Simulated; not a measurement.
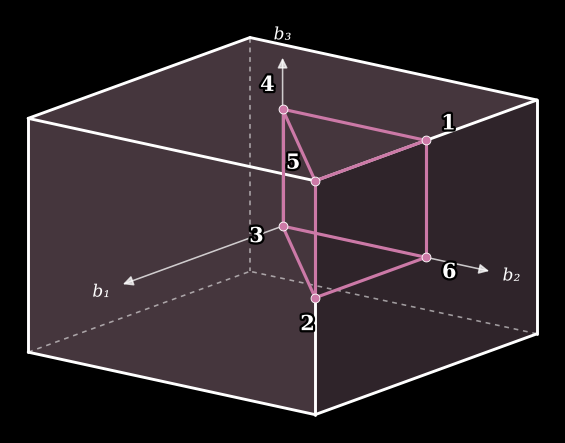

Crystal: ThNF, coordinates from a relaxation with DFT PBE, scalar-relativistic, plane waves, PAW; the starting structure was generated, so it need not be a known form of this composition. The first Brillouin zone of a primitive tetragonal lattice (tP; extended symbol tP1) is drawn with its special points numbered. Geometry calculated from the standardised cell; symmetry tolerance 0.002 Å.

a = 4.066 Å, b = 4.066 Å, c = 6.052 Å, α = 90.00°, β = 90.00°, γ = 90.00°.

Labels and path follow the convention of Hinuma et al. (2017), as computed by seekpath; the arrows show the directions of the reciprocal primitive vectors b₁, b₂, b₃, in which coordinates are given.

Question: Which special point is each number?

Answer:
```json
{"no.": "1", "label": "R", "coordinates": "(0, 1/2, 1/2)"}
{"no.": "2", "label": "M", "coordinates": "(1/2, 1/2, 0)"}
{"no.": "3", "label": "Γ", "coordinates": "(0, 0, 0)"}
{"no.": "4", "label": "Z", "coordinates": "(0, 0, 1/2)"}
{"no.": "5", "label": "A", "coordinates": "(1/2, 1/2, 1/2)"}
{"no.": "6", "label": "X", "coordinates": "(0, 1/2, 0)"}
```

The PBE elastic-constant run behind this (6 atoms in its input) took 2.3 min on 4 threads (processor not recorded). The program was a development build.
